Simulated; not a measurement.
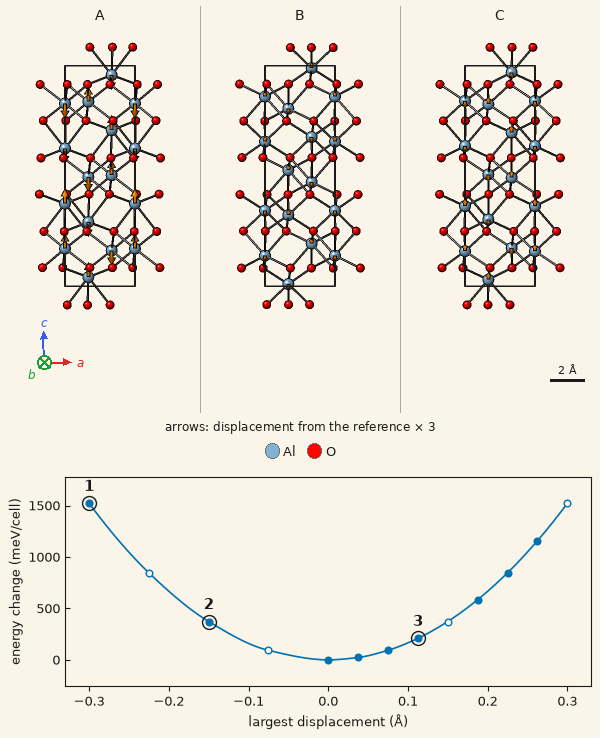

Energy scan for solid Al2O3 (R-3c), in which a normal mode at the zone centre is frozen in with the cell fixed, the amplitude being the largest displacement of an atom. The frames are shuffled; the numbered points of the plot belong to them. Hollow markers are points alike by symmetry, not computed again. The picture is a ball-and-stick view of the conventional cell (3 times the calculation's cell), repeated 1 × 1 × 1 with one cell outlined, seen along the b axis. Orange arrows: displacements from the reference. Lengths and directions refer to the drawn axes.

Theory: DFT PBE, scalar-relativistic, plane waves, PAW. Settings: plane-wave cutoff 420 eV; k-point mesh 6 × 6 × 6; occupations gaussian; smearing width 0.05 eV; no spin polarisation. Energies (free energies at the smearing named) are counted from the relaxed crystal.

Which frame belongs to which numbered point?

Point 1 is frame A (the amplitude −0.30 Å, 1521 meV/cell); 2 is frame C (the amplitude −0.15 Å, 373 meV/cell); 3 is frame B (the amplitude 0.1125 Å, 209 meV/cell). The harmonic wavenumber of the mode is 285 cm⁻¹, a stable vibration. The lowest computed point lies at the amplitude 0.00 Å (0 meV/cell). At the ends of the scan the energy is 1521 meV/cell (−0.30 Å) and 1521 meV/cell (0.30 Å). The well is symmetric. At the highest point the shortest interatomic distance is 1.79 Å, against 1.87 Å in the reference. The distortion takes the space group from R-3c to R-3.

Wall-clock times, where recorded: PBE single point (9 runs, 10 atoms), 2.5 to 4 s each; PBE phonon run, 64 s. They ran on 2 threads of Arm Neoverse V2. Launch command: `dft run input.yaml --threads 2 --pin off --max-ram 5120MiB --backend cpu --events-out ev --progress --plain --runs-dir out`. This isn't a like-for-like benchmark. The hosts were shared with other jobs. The program was a development build.
